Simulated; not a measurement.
```
CELL_PARAMETERS angstrom
3.05050 0.00000 0.00000
-1.52525 2.64181 0.00000
0.00000 0.00000 5.25353
ATOMIC_POSITIONS crystal
Co 0.00000 0.00000 0.00950
Co 0.33333 0.66667 0.50950
O 0.00000 0.00000 0.36550
O 0.33333 0.66667 0.86550
```

Space group P6₃mc; a cell that goes back to a database of computed crystals (as listed there, or changed since), not necessarily the ambient phase; spin-polarised.

All numbers below come from an electronic-structure code, DFT PBEsol, scalar-relativistic, plane waves, PAW.

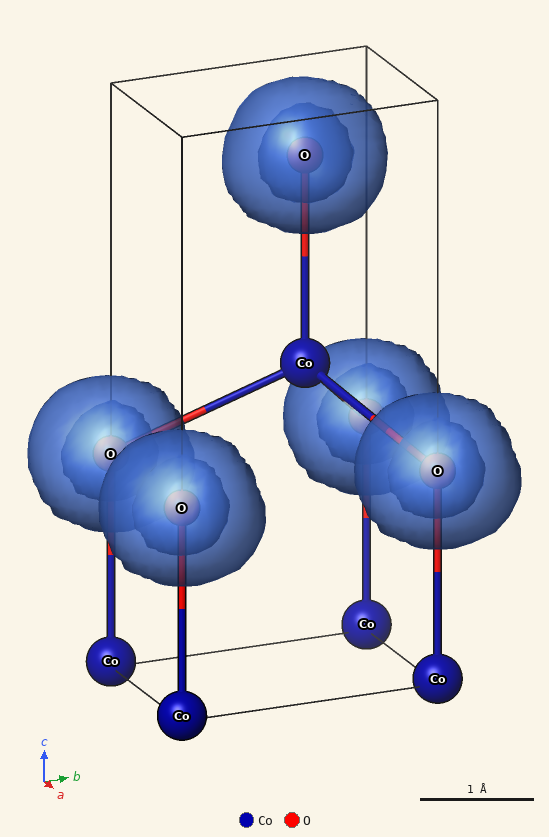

CoO. Isosurface of the electron localisation function at 0.75 (blue), seen slightly off an axis. Core shells and regions of very low density are left out. Sticks mark near contacts.

In a PAW calculation such maps are meaningful between the atoms, not at the nuclei.

Question: Identify the bonds, lone pairs and shells in this picture.

Answer: The ELF exceeds this value in two regions wrapped around O (the valence shell of each), counted in one cell of 4 atoms. Regions shared between cells count once. Profiles from the grid: Co–O (1.87 Å): the ELF peaks at about 0.85 in the valence shell of O, 0.6 Å from its nucleus, and is about 0.20 at the midpoint; no shared electron pair shows on this line. Co–O (1.92 Å): the ELF peaks at about 0.85 in the valence shell of O, 0.6 Å from its nucleus, and is about 0.20 at the midpoint; no shared electron pair shows on this line.

Question: Which magnetic arrangement did the calculation end in?

Answer: Antiferromagnetic in this solution, which needn't be the ground state, with some nearest magnetic neighbours parallel and some opposed; site moments Co: +1.9 μB and −1.9 μB in one cell of 4 atoms, with smaller moments on O (±0.14 μB).
